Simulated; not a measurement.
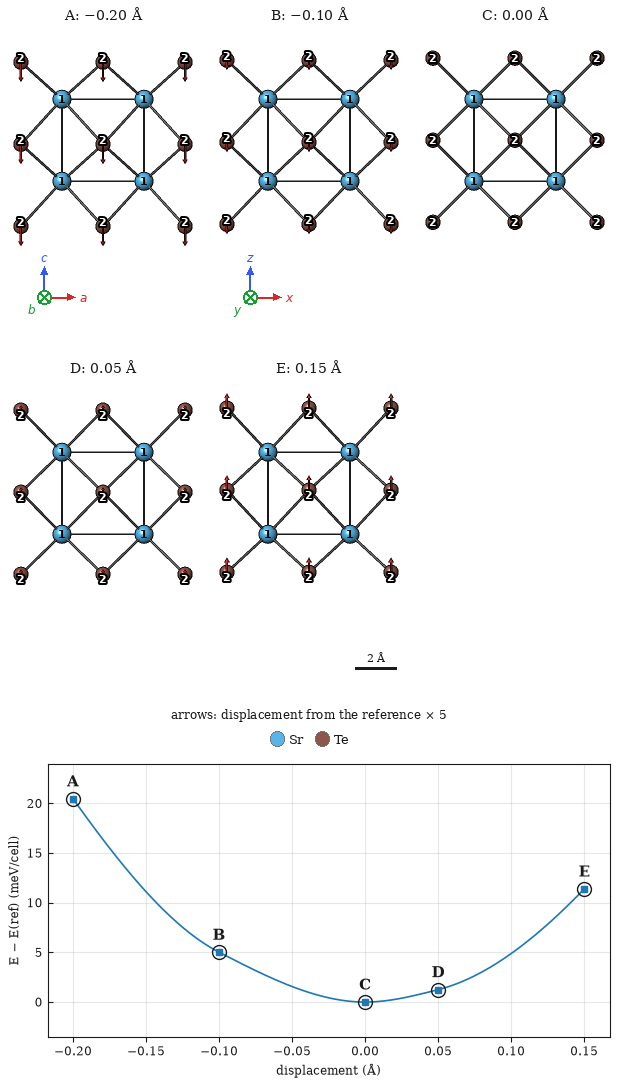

Solid SrTe (Pm-3m): the whole Te sublattice is shifted rigidly, along Cartesian [0 0 1], all else fixed. The lettered frames are marked on the plot. A ball-and-stick model of the cell of the calculation, seen along the b axis. Red arrows: displacements from the reference.

Method: DFT r2SCAN, scalar-relativistic, plane waves, PAW. Settings: plane-wave cutoff 500 eV; k-point mesh 8 × 8 × 8; occupations gaussian; smearing width 0.05 eV; no spin polarisation. Energies (free energies at the smearing named) are counted from the cell as listed in its source, which wasn't relaxed.

Question: Describe the profile.

Answer: The lowest computed point lies at the displacement 0.00 Å (0.0 meV/cell). The curvature at zero is about 1 eV/Å² per cell. At the highest point the shortest interatomic distance is 3.43 Å, against 3.54 Å in the reference. The distortion takes the space group from Pm-3m to P4mm.

Run times: 5 of the runs behind this (r2SCAN single point; inputs of 2 atoms) took 7 to 23 s of wall time each (median 23 s), on one thread (processor not recorded). The program was a development build.
